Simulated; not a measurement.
```
CELL_PARAMETERS angstrom
-5.44370 5.44370 -5.44370
5.44370 -5.44370 -5.44370
-5.44370 -5.44370 5.44370
ATOMIC_POSITIONS crystal
Zn 0.49947 0.00053 0.24991
Si 0.24998 0.00147 0.49950
Si 0.99963 0.00044 0.74984
Si 0.75158 0.74760 0.24976
Si 0.74807 0.99920 0.99918
Si 0.50074 0.75100 0.49946
Si 0.24762 0.74835 0.74532
Si 0.99964 0.50040 0.24980
Si 0.00051 0.75190 0.00027
Si 0.74915 0.49957 0.50052
Si 0.49963 0.50044 0.74982
Si 0.24680 0.25239 0.24995
Si 0.25110 0.50127 0.00018
Si 0.99865 0.24983 0.50047
Si 0.75207 0.25299 0.75439
Si 0.49844 0.24881 0.99926
Si 0.75269 0.25348 0.50703
Si 0.49989 0.25095 0.74993
Si 0.24901 0.24992 0.99983
Si 0.99917 0.99984 0.49993
Si 0.99642 0.25050 0.24982
Si 0.75025 0.00090 0.75000
Si 0.49561 0.99614 0.99268
Si 0.24945 0.75028 0.49681
Si 0.24640 0.00455 0.24996
Si 0.99999 0.75096 0.74982
Si 0.74918 0.74976 0.99965
Si 0.49918 0.50011 0.49995
Si 0.50379 0.74712 0.24972
Si 0.25004 0.50058 0.74965
Si 0.00255 0.50330 0.00285
Si 0.74974 0.49728 0.24986
```

Level of theory: DFT r2SCAN, scalar-relativistic, plane waves, PAW.

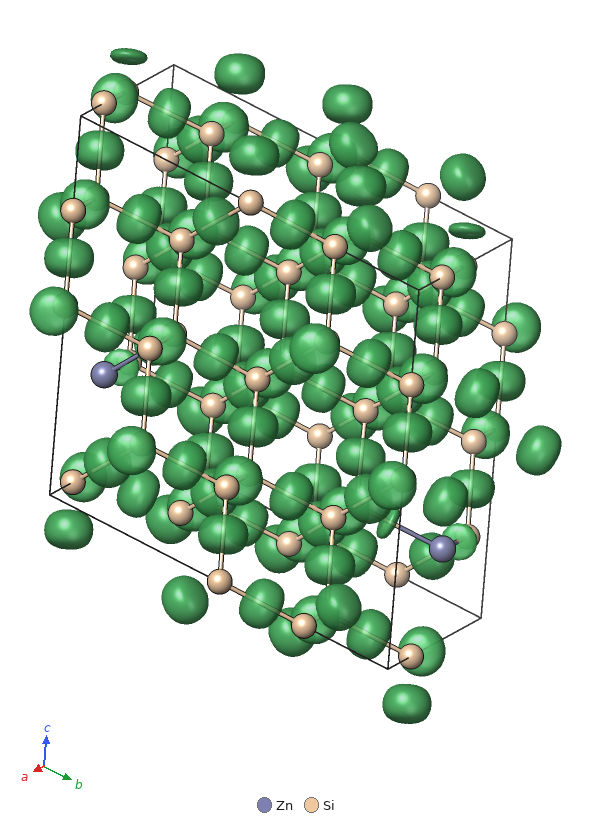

ZnSi31 (cell with a defect). Isosurface of the ELF at 0.85 (green), seen slightly off an axis. Core shells and regions of very low density are left out. Sticks mark near contacts.

Question: Where are the electrons localised?

Answer: The surface consists of 60 regions between bonded Si–Si atoms and four lobes of the valence shell of Si pointing towards Zn (polar bonds), counted in one cell of 32 atoms. Regions shared between cells count once. Along the contacts the grid gives the following. Si–Si (2.33 Å): the ELF peaks at about 0.95 between the atoms. Zn–Si (2.40 Å): the ELF peaks at about 0.90 in the valence shell of Si, 0.9 Å from its nucleus, and is about 0.70 at the midpoint.

Time and hardware: the r2SCAN relaxation behind this (32 atoms in its input) took 84 s of wall time on 8 threads of Arm Neoverse V1, with a peak memory of 2.4 GiB. The command was `dft run input.yaml --threads 8 --pin off --max-ram 20480MiB --backend cpu --events-out ev --progress --plain --runs-dir out`. The host was shared, and the program was a development build.
